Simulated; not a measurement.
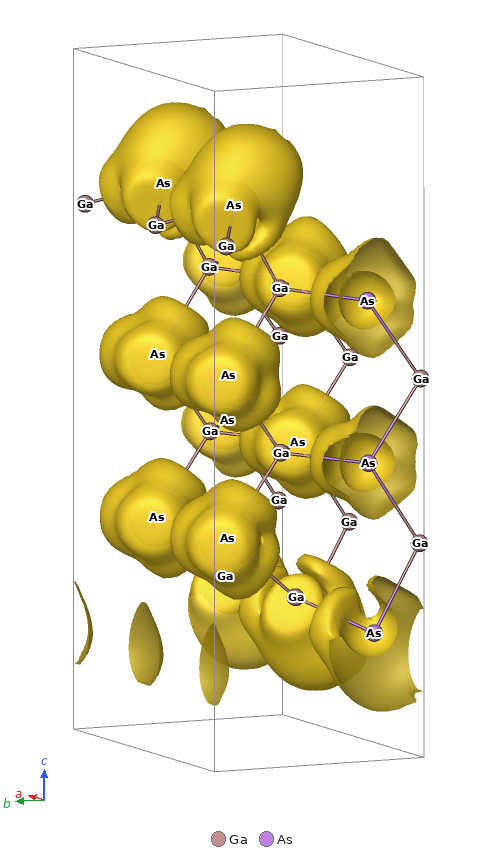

The picture shows: GaAs (slab). Isosurface of the electron localisation function at 0.6 (yellow), seen at an oblique angle. Core shells and regions of very low density are left out. Sticks mark near contacts.

Level of theory: DFT PBE, scalar-relativistic, plane waves, PAW.

```
CELL_PARAMETERS angstrom
4.06260 0.00000 0.00000
0.00000 5.74538 0.00000
0.00000 0.00000 25.15650
ATOMIC_POSITIONS crystal
Ga 0.50000 0.44476 0.31646
As 0.00000 0.23666 0.28837
Ga 0.00000 0.02026 0.37479
As 0.50000 0.76904 0.38010
Ga 0.50000 0.51552 0.46133
As 0.00000 0.26377 0.45794
Ga 0.00000 0.01552 0.53867
As 0.50000 0.76377 0.54206
Ga 0.50000 0.52026 0.62521
As 0.00000 0.26904 0.61990
Ga 0.00000 0.94475 0.68354
As 0.50000 0.73665 0.71163
```

Q: Describe the localisation domains.

A: At this value the surface marks out six regions on As in which the atom's valence shell and bonds are merged, counted in one cell of 12 atoms. Counts are for one cell; the picture repeats the cell along the surface.

Values along some short contacts:
Ga–As (2.46 Å): the ELF peaks at about 0.75 between the atoms, as expected for a shared electron pair. Ga–As (2.50 Å): the ELF peaks at about 0.70 in the valence shell of As, 1.2 Å from its nucleus, and is about 0.70 at the midpoint.

Q: Metal or insulator at this level of theory?

A: It is gapped, with a Kohn–Sham gap of 0.87 eV on the k-point mesh (the band edges may lie off the mesh, which would make the gap smaller).

Cost: the PBE relaxation behind this (12 atoms in its input) needed 13 min on one thread of Intel Xeon Platinum 8488C (Sapphire Rapids), with a peak memory of 1.3 GiB. Launch command: `dft run input.yaml --threads 1 --pin off --max-ram 2560MiB --backend cpu --events-out ev --progress --plain --runs-dir out`. The host was shared with other jobs. The program was a development build.
